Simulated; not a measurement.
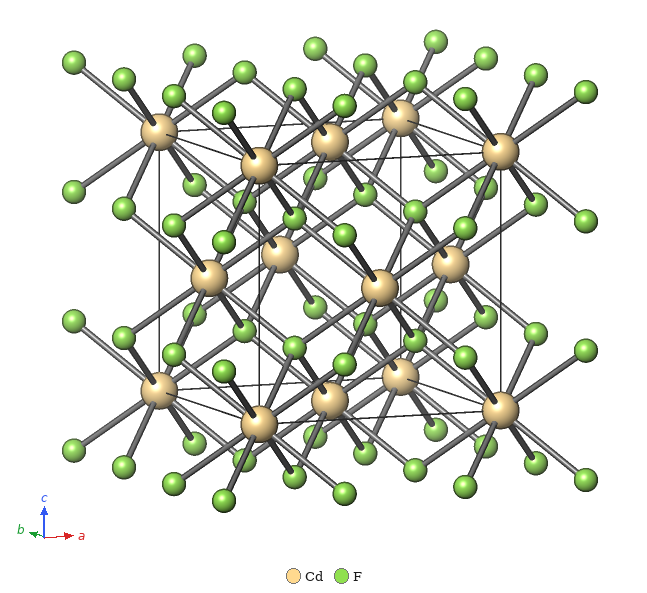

CdF2, fluorite (CaF₂ type), space group Fm-3m (No. 225), a = 5.388 Å, b = 5.388 Å, c = 5.388 Å, α = 90.00°, β = 90.00°, γ = 90.00°. A ball-and-stick rendering, viewed slightly off an axis. Atoms at the boundary of the conventional unit cell (the box) are drawn once for each face, edge or corner they touch. Atoms just outside the outline that bond to atoms inside are added. This one geometry was run with nine functionals. The cell is a structure as deposited in the Crystallography Open Database.

Alike in all runs: unnamed code; potentials built-in PAW; cutoff 420 eV; k mesh 5 × 5 × 5 on the run's cell of 3 atoms; occupations fermi-dirac, width 0.05 eV; no spin polarisation; no spin-orbit coupling.

```tsv
level	pressure (GPa)	gap (eV)
HSE03	?	?
HF	3.9	15.31
revPBE	9.0	3.26
B3LYP	4.4	5.40
LDA	-5.7	2.81
PBE	5.5	3.10
PBEsol0	-2.7	5.81
PBEsol	-0.2	2.94
BLYP	8.6	3.15
```

**What does HSE03 give?**

Pressure 1.9 GPa; gap 4.94 eV. That is between PBEsol and HF in pressure.

**Order the levels by the equilibrium volume that these pressures point to, smallest first.**

LDA (-5.7 GPa), PBEsol0 (-2.7 GPa), PBEsol (-0.2 GPa), HSE03 (1.9 GPa), HF (3.9 GPa), B3LYP (4.4 GPa), PBE (5.5 GPa), BLYP (8.6 GPa), revPBE (9.0 GPa). A higher pressure at one volume points to a larger equilibrium volume, as long as the bulk moduli are alike; rows a few tenths of a GPa apart can't be told apart.

Gaps are the least found on the k-mesh or band path.

Notes on single rows: HSE03 and PBEsol0: the pressure holds a Pulay correction of +0.5 GPa for the finite cutoff; HF and LDA: the pressure holds a Pulay correction of +0.9 GPa for the finite cutoff; revPBE and B3LYP: the pressure holds a Pulay correction of +0.6 GPa for the finite cutoff; PBE and PBEsol: the pressure holds a Pulay correction of +0.7 GPa for the finite cutoff; BLYP: the pressure holds a Pulay correction of +0.8 GPa for the finite cutoff.

Caveat: the k mesh misses the band edges, so the gap on the mesh is wider than the one along the path; rows whose functional differs from that of their potentials carry a shift in pressure and volume, which can reorder them.

Run times: 9 timed runs behind this (inputs of 3 atoms) took 1.4 s to 2.8 min of wall time each (median 2 s), on 2 threads of various AMD EPYC, Arm Neoverse and Intel Xeon processors. For example: PBE band structure, 1.4 s; BLYP band structure, 1.5 s; LDA band structure, 1.9 s; PBEsol0 band structure, 55 s; HSE03 band structure, 57 s; B3LYP band structure, 2.8 min. Launch command: `dft run input.yaml --threads 2 --pin off --max-ram 5632MiB --backend cpu --events-out ev --progress --plain --runs-dir out`. This isn't a like-for-like benchmark. The hosts were shared, and the program was a development build.
